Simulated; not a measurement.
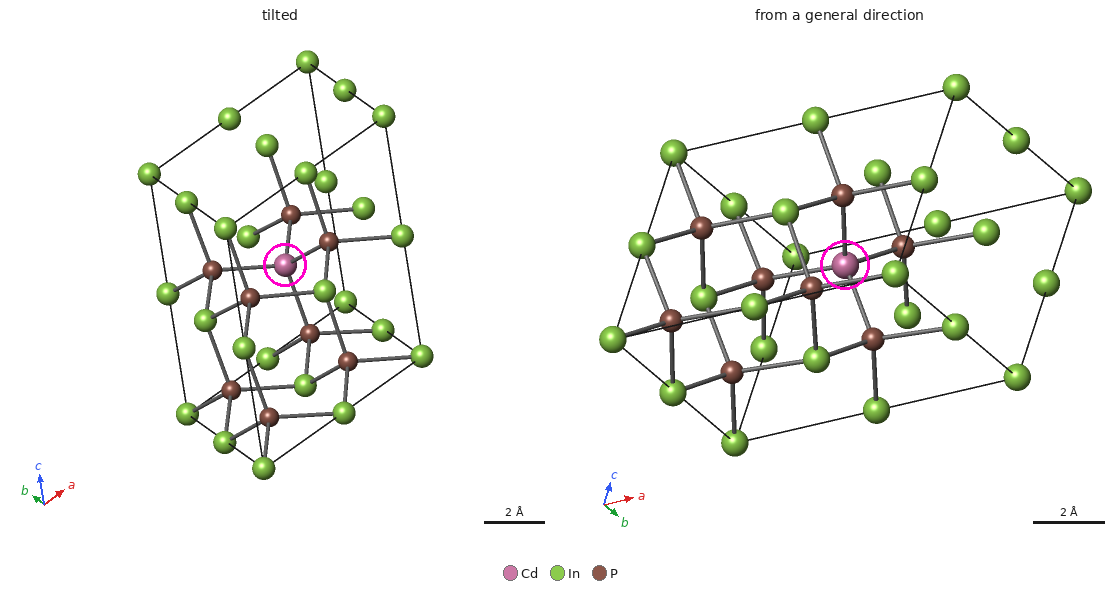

The crystal in a ball-and-stick representation, seen slightly off an axis and from a general direction. The wireframe shows the supercell. The host is InP, in a cell of 16 sites, and the cell carries a charge of -1. A ring marks the defect's site.

### Identify the point defect.

Cadmium on an indium site (a substitutional impurity). It is bonded to four P in a tetrahedral arrangement at about 2.6 Å.

The atoms were relaxed in the host's cell with the program, DFT PBE, scalar-relativistic, plane waves, PAW.

The PBE relaxation behind this (16 atoms in its input) took 2.3 min on 4 threads of Intel Xeon at 2.1 GHz (Emerald Rapids), with a peak memory of 1.4 GiB. The machine was shared, and the program was a development build.
